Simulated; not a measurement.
Run report: NaCoO$_{2}$, band-structure calculation (part 1 of 2)

System: NaCoO$_{2}$ (4 atoms in the cell).
Method: DFT, HSE06, plane waves, PAW, no spin polarisation (unnamed code).

The structure derives from a Materials Project entry. The geometry comes from this level: r2SCAN. Figures and captions count atoms from 1; the log counts them from 0 in places.

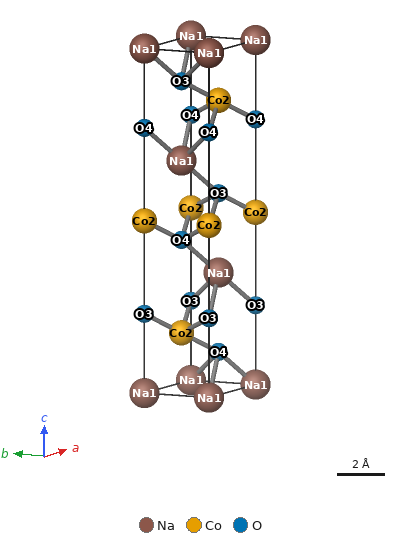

**Figure 1.** The structure (ball-and-stick view of the cell 3 times as large as that of the calculation, set on its symmetry axes, seen at an oblique angle; atoms are numbered from 1 in the order of the input).

**The input**
```yaml
crystal:
  lattice:
    - [1.44075261, 0.8318189072, 5.1601767978]
    - [-1.44075261, 0.8318189072, 5.1601767978]
    - [0.0, -1.6636378144, 5.1601767978]
  atoms:
    - { symbol: Na, position: [0.0, 0.0, 0.0] }
    - { symbol: Co, position: [0.5, 0.5, 0.5] }
    - { symbol: O, position: [0.2301832054, 0.2301832054, 0.2301832054] }
    - { symbol: O, position: [0.7698167946, 0.7698167946, 0.7698167946] }
kpoints:
  mp_grid: { grid: [8, 8, 8] }
  band_path:
    path:
      - [0.0, 0.0, 0.0]
      - [0.5, 0.5, 0.5]
      - [0.816009773, 0.183990227, 0.5]
      - [0.5, -0.183990227, 0.183990227]
      - [0.5, 0.0, 0.0]
      - [0.3419951135, -0.3419951135, 0.0]
      - [0.6580048865, 0.0, 0.3419951135]
      - [0.5, 0.0, 0.5]
      - [0.369792, 0.369792, -0.458333]
      - [0.239583, 0.239583, -0.494792]
      - [0.3, 0.3, -0.5]
    npoints: 1
hamiltonian:
  xc: hse06
scf:
  occupations: { method: fixed }
  n_extra_bands: 5
output:
  forces: true
  stress: true
  eigenvalues: true
```

Machine: 4 threads of Arm Neoverse N1, 98 GiB of memory available, shared host.

Command:
```bash
dft run input.yaml --threads 4 --pin off --max-ram 7372MiB --backend cpu --events-out ev --progress --plain --runs-dir out
```

**The program's output**
```
Warning: output.stress: scf.convergence.dr2_threshold = 1e-7 eV (the SCF's general default) is looser than the 4e-10 eV advised for a printed stress (1e-10 eV for each atom of the cell: 4). What an SCF threshold leaves in a stress goes as its square root, and in the free energy as the threshold itself, and one threshold admits the most on a small cell: of the crystals measured, under no hybrid functional and no lock of the moments, on runs that ended without the residual-converged pass, on stresses that held no estimate of that error, the worst erred by over 100 MPa in a component at 1e-7 eV an atom and by under 5 at 1e-10. Set scf.convergence.dr2_threshold to 4e-10 eV or tighter. The threshold is an SCF's pass mark: one that does not reach it within its budget of iterations ends unconverged, or closes short of it on a stop that the run arms, and scf.convergence.dr2_threshold's page says what that costs each kind of run
Warning: output.stress: scf.exx.energy_threshold = 1e-6 eV is looser than the 4e-8 eV advised for a stress under a hybrid functional (1e-8 eV for each atom of the cell: 4). Every SCF of the exchange loop can meet its threshold on dr2 while the loop round them stops early: no threshold on dr2 bounds what that leaves in the stress. Set scf.exx.energy_threshold to 4e-8 eV or tighter. The threshold is the loop's pass mark: a loop that does not reach it within its budget of cycles ends unconverged, and scf.exx.energy_threshold's page has the law
basis.fft_grid_basis auto: the FFT boxes are laid along the combinations [[1, 0, -1], [0, 1, -1], [0, 0, 1]] of the cell's own vectors, 2.882, 2.882 and 5.422 Å long. The dense box has 20×20×40 points. Along the cell's own vectors, as sized, it would have 40×40×40, 4.00 times as many. Of the 12 symmetry operations that the crystal satisfies within crystal.symmetry.tolerance (time reversal apart; of a slab, those that keep its plane) the dense box along the cell's own vectors carries 12, and the one as laid loses 8 of those. basis.fft_grid_basis: typed keeps the cell's own vectors: state it where this run's energies or levels are differenced outside the engine with another run's, or held beside a run that keeps those vectors.
scf.n_extra_bands = 5 over 19 filled bands (N_el = 38.0): the run solves 24 bands
Engine: dft, aarch64-unknown-linux-gnu
Pseudopotentials: kind: paw
Pseudopotential: Na, paw, valence charge 9, recommended cutoff 420 eV (normal), Na.paw
Pseudopotential: Co, paw, valence charge 17, recommended cutoff 420 eV (normal), Co.paw
Pseudopotential: O, paw, valence charge 6, recommended cutoff 420 eV (normal), O.paw
Functional definition: HSE06
  parameter a = 0.25
  parameter omega = 0.11/bohr
  exchange = pbe_x - a*pbe_x_sr(omega) + a*exact_x_sr(omega)
  correlation = pbe_c
davidson cushion auto → on  (no smearing: the cushion is to keep the highest requested band from converging to the state above it; pin scf.eigensolver.cushion to override)
Crystal: 4 atoms, lattice volume = 37.105 Å³
Basis set: ecut = 420 eV, 701 PW (Γ), FFT grids on a1−a3, a2−a3, a3, exchange–correlation on 40×40×80 points (8 copies of the dense FFT grid, shifted against one another)
Bands: 24, of which v1, the nominal top of the filled ones, is band 19 counted from 1 (18 counted from 0)
Symmetry: 12 space group operations
Space group: R-3m (ITA 166), of the structure as read, at distance tolerance 3.3e-5 Å
k-points: 65 of 512
Non-local potential: Na, projectors of the file, l = 0: 3, l = 1: 2, l = 2: 1
Non-local potential: Co, projectors of the file, l = 0: 3, l = 1: 2, l = 2: 3, l = 3: 1
Non-local potential: O, projectors of the file, l = 0: 2, l = 1: 2, l = 2: 1
PAW form: soft (Blöchl's): semilocal exchange-correlation on the pseudo side does not see the compensation charge
PAW frozen core: Na, regenerated for the run's functional, and the local potential with it (the file was generated under x = pbe(κ = 0.804, μ = 0.2195149727645171), c = pbe(β = 0.06672455060314922))
PAW frozen core: Co, regenerated for the run's functional, and the local potential with it (the file was generated under x = pbe(κ = 0.804, μ = 0.2195149727645171), c = pbe(β = 0.06672455060314922))
PAW frozen core: O, regenerated for the run's functional, and the local potential with it (the file was generated under x = pbe(κ = 0.804, μ = 0.2195149727645171), c = pbe(β = 0.06672455060314922))
PAW one-centre angular grid: Na, 110 points (default); XC on 96 Gauss nodes
PAW one-centre angular grid: Co, 590 points (default); XC on 64 Gauss nodes
PAW one-centre angular grid: O, 110 points (default); XC on 96 Gauss nodes
Initial density: superposition of atomic densities (neutral atoms: chi_scale 0, normalization atom), corrected by the library's trained network
Initial wavefunctions: pseudopotential atomic-orbital guess
Functional: x = pbe(κ = 0.804, μ = 0.2195149727645171), c = pbe(β = 0.06672455060314922), warm-up for x = pbe(κ = 0.804, μ = 0.2195149727645171) + 0.25 (exact − pbe) at short range (hse, ω = 0.20786987370883472 Å⁻¹), c = pbe(β = 0.06672455060314922); HSE06 as pw.x's `hse` composes it (authors' and Libxc's form: `xc: wpbeh`)
SCF iter   1: F=—  HF=-7747.691517 eV  |F-HF|=—  |Δ(HF+E_count)|=         —  Δρ=2.02e-3  dr2=8.50e-4  ethr=1.77e-3  ⟨swp⟩=6.5  Hψ=6544  notcnv=0
preconditioner: auto → none  [insulator: Δε(μ)=1.012 eV  Ē_g=16.026 eV  n_scr=16 (ndim 8)  ℏωp=32.3 eV  f_vac=0.059]
SCF iter   2: F=-7747.692221 eV  HF=-7747.692073 eV  |F-HF|=1.48e-4  |Δ(HF+E_count)|=   5.56e-4  Δρ=9.70e-4  dr2=8.83e-5  ethr=2.24e-6  ⟨swp⟩=4.5  Hψ=5128  notcnv=0  defer=12
SCF 1 stopped early in 2 iterations: F = -7747.692221 eV  dr2 = 8.83e-5
  greatest PAW one-centre occupation: 1.000 electrons in one spin orbital (limit 2), on the Co atom at site 1 (counted from 0), in its partial waves of l = 0
Initial density: handed on by an earlier stage of this run
Initial wavefunctions: those handed on with the density
Functional: x = pbe(κ = 0.804, μ = 0.2195149727645171) + 0.25 (exact − pbe) at short range (hse, ω = 0.20786987370883472 Å⁻¹), c = pbe(β = 0.06672455060314922); HSE06 as pw.x's `hse` composes it (authors' and Libxc's form: `xc: wpbeh`)
Exchange kernel: α = 0.2500, screened, ω = 0.2079 Å⁻¹, Wigner–Seitz truncation, v(0) = 1046.6616 eV·Å³, q-mesh 8×8×8, nearest image of the exchange supercell L = 23.05 Å, pair-density grid 18×18×36, without the augmentation charges, whose exchange is taken in its separable form by FFT convolution over the k-point mesh (the finest that the files' search goes to), smooth part of the exact exchange by density-matrix convolution
Frozen-core exchange: fock
SCF iter   1: F=—  HF=-7746.142787 eV  |F-HF|=—  |Δ(HF+E_count)|=         —  Δρ=3.86e-2  dr2=4.82e-1  ethr=2.32e-6  ⟨swp⟩=6.2  Hψ=7490  notcnv=0
preconditioner: auto → none  [insulator: Δε(μ)=3.816 eV  Ē_g=18.955 eV  n_scr=16 (ndim 8)  ℏωp=32.3 eV  f_vac=0.059]
SCF iter   2: F=—  HF=-7746.305437 eV  |F-HF|=—  |Δ(HF+E_count)|=   1.63e-1  Δρ=7.68e-2  dr2=1.64e0  ethr=2.32e-6  ⟨swp⟩=5.0  Hψ=6966  notcnv=0  recentre
SCF iter   3: F=—  HF=-7746.062000 eV  |F-HF|=—  |Δ(HF+E_count)|=   2.43e-1  Δρ=9.70e-3  dr2=4.48e-2  ethr=2.32e-6  ⟨swp⟩=5.0  Hψ=6621  notcnv=0
SCF iter   4: F=—  HF=-7746.162854 eV  |F-HF|=—  |Δ(HF+E_count)|=   1.01e-1  Δρ=8.00e-3  dr2=2.61e-2  ethr=2.32e-6  ⟨swp⟩=4.0  Hψ=5952  notcnv=0
SCF iter   5: F=—  HF=-7746.158616 eV  |F-HF|=—  |Δ(HF+E_count)|=   4.24e-3  Δρ=6.39e-4  dr2=4.88e-4  ethr=2.32e-6  ⟨swp⟩=4.0  Hψ=4693  notcnv=0
SCF iter   6: F=—  HF=-7746.162246 eV  |F-HF|=—  |Δ(HF+E_count)|=   3.63e-3  Δρ=6.53e-4  dr2=1.04e-4  ethr=2.84e-7  ⟨swp⟩=4.0  Hψ=5339  notcnv=0
iter 7 solved again at ethr=1.56e-8 eV; its pass at ethr=2.53e-7 eV (dr2=5.93e-6 eV) is discarded
SCF iter   7: F=-7746.162183 eV  HF=-7746.162190 eV  |F-HF|=7.20e-6  |Δ(HF+E_count)|=   5.59e-5  Δρ=1.65e-4  dr2=1.40e-5  ethr=1.56e-8  ⟨swp⟩=2.0  Hψ=7571  notcnv=0
SCF 2 stopped early in 7 iterations: F = -7746.162183 eV  dr2 = 1.40e-5
  Residual-converged pass: ⟨swp⟩=3.1  Hψ=4108  notcnv=0  max |occ|·‖R‖ = 6.6e-6 eV (tolerance 6.7e-6 eV)  dr2=1.40e-5  dr2_onsite=3.43e-6  max |Δocc| = 0.0e0
  greatest PAW one-centre occupation: 1.001 electrons in one spin orbital (limit 2), on the Co atom at site 1 (counted from 0), in its partial waves of l = 1
hybrid outer 1: dexx = +1.300e-1 eV, tail = 3.46e-4 eV
Exchange kernel: α = 0.2500, screened, ω = 0.2079 Å⁻¹, Wigner–Seitz truncation, v(0) = 1046.6616 eV·Å³, q-mesh 8×8×8, nearest image of the exchange supercell L = 23.05 Å, pair-density grid 18×18×36, without the augmentation charges, whose exchange is taken in its separable form by FFT convolution over the k-point mesh (the finest that the files' search goes to), smooth part of the exact exchange by density-matrix convolution
Frozen-core exchange: fock
SCF iter   1: F=—  HF=-7746.162023 eV  |F-HF|=—  |Δ(HF+E_count)|=         —  Δρ=4.68e-4  dr2=8.57e-5  ethr=4.56e-6  ⟨swp⟩=3.0  Hψ=3779  notcnv=0
preconditioner: auto → none  [insulator: Δε(μ)=4.111 eV  Ē_g=18.981 eV  n_scr=16 (ndim 8)  ℏωp=32.3 eV  f_vac=0.067]
SCF iter   2: F=—  HF=-7746.162011 eV  |F-HF|=—  |Δ(HF+E_count)|=   1.11e-5  Δρ=9.47e-5  dr2=3.49e-6  ethr=1.96e-7  ⟨swp⟩=2.9  Hψ=3600  notcnv=0
SCF iter   3: F=—  HF=-7746.162018 eV  |F-HF|=—  |Δ(HF+E_count)|=   6.22e-6  Δρ=5.46e-5  dr2=1.15e-6  ethr=5.44e-9  ⟨swp⟩=3.7  Hψ=4737  notcnv=0
SCF iter   4: F=—  HF=-7746.162018 eV  |F-HF|=—  |Δ(HF+E_count)|=   1.58e-7  Δρ=9.65e-6  dr2=3.47e-8  ethr=2.36e-9  ⟨swp⟩=2.1  Hψ=3451  notcnv=0
SCF iter   5: F=—  HF=-7746.162018 eV  |F-HF|=—  |Δ(HF+E_count)|=   2.28e-7  Δρ=1.54e-5  dr2=5.02e-8  ethr=3.20e-11  ⟨swp⟩=4.5  Hψ=5114  notcnv=0  defer=3
SCF iter   6: F=—  HF=-7746.162018 eV  |F-HF|=—  |Δ(HF+E_count)|=   1.08e-8  Δρ=3.04e-6  dr2=3.24e-9  ethr=3.20e-11  ⟨swp⟩=3.0  Hψ=4260  notcnv=0
SCF iter   7: F=—  HF=-7746.162018 eV  |F-HF|=—  |Δ(HF+E_count)|=  3.55e-10  Δρ=4.41e-7  dr2=2.78e-9  ethr=7.07e-12  ⟨swp⟩=2.0  Hψ=3447  notcnv=0
SCF iter   8: F=—  HF=-7746.162018 eV  |F-HF|=—  |Δ(HF+E_count)|=   1.05e-8  Δρ=3.55e-6  dr2=3.42e-9  ethr=1.58e-12 (applied; sched 1.00e-12)  ⟨swp⟩=4.9  Hψ=4900  notcnv=0
SCF iter   9: F=-7746.162018 eV  HF=-7746.162018 eV  |F-HF|=6.09e-10  |Δ(HF+E_count)|=  7.89e-10  Δρ=2.08e-6  dr2=7.42e-10  ethr=1.45e-12 (applied; sched 1.00e-12)  ⟨swp⟩=4.4  Hψ=4477  notcnv=0
SCF 3 converged in 9 iterations: F = -7746.162018 eV  dr2 = 7.42e-10
  Residual-converged pass: ⟨swp⟩=2.9  Hψ=3210  notcnv=0  max |occ|·‖R‖ = 5.1e-7 eV (tolerance 5.2e-7 eV)  dr2=7.42e-10  dr2_onsite=2.97e-10  max |Δocc| = 0.0e0
hybrid outer 2: dexx = +9.353e-6 eV, tail = 1.91e-7 eV, Δε = 1.77e-2 eV (about 4.98e-4 eV left of the loop's levels), ΔF = 6.99e-3 eV/Å (tail 1.79e-3)
Exchange kernel: α = 0.2500, screened, ω = 0.2079 Å⁻¹, Wigner–Seitz truncation, v(0) = 1046.6616 eV·Å³, q-mesh 8×8×8, nearest image of the exchange supercell L = 23.05 Å, pair-density grid 18×18×36, without the augmentation charges, whose exchange is taken in its separable form by FFT convolution over the k-point mesh (the finest that the files' search goes to), smooth part of the exact exchange by density-matrix convolution
Frozen-core exchange: fock
SCF iter   1: F=—  HF=-7746.162020 eV  |F-HF|=—  |Δ(HF+E_count)|=         —  Δρ=8.97e-6  dr2=3.57e-8  ethr=2.52e-9  ⟨swp⟩=2.8  Hψ=3511  notcnv=0
preconditioner: auto → none  [insulator: Δε(μ)=4.112 eV  Ē_g=18.981 eV  n_scr=16 (ndim 8)  ℏωp=32.3 eV  f_vac=0.067]
SCF iter   2: F=—  HF=-7746.162020 eV  |F-HF|=—  |Δ(HF+E_count)|=   6.90e-9  Δρ=1.17e-5  dr2=2.97e-8  ethr=8.51e-11  ⟨swp⟩=3.3  Hψ=4634  notcnv=0  defer=4
SCF iter   3: F=-7746.162020 eV  HF=-7746.162020 eV  |F-HF|=1.55e-9  |Δ(HF+E_count)|=   3.92e-9  Δρ=3.10e-6  dr2=2.08e-9  ethr=7.43e-11  ⟨swp⟩=3.1  Hψ=3796  notcnv=0  defer=2
SCF 4 converged in 3 iterations: F = -7746.162020 eV  dr2 = 2.08e-9
  Residual-converged pass: ⟨swp⟩=3.4  Hψ=4116  notcnv=0  max |occ|·‖R‖ = 5.0e-7 eV (tolerance 5.1e-7 eV)  dr2=2.15e-9  dr2_onsite=7.56e-10  max |Δocc| = 0.0e0
```

Cost: the HSE06 single point behind this (4 atoms in its input) needed 4.8 min of wall time on 4 threads of Arm Neoverse N1. The machine was shared, so the time is rough. The unnamed code was a development build.
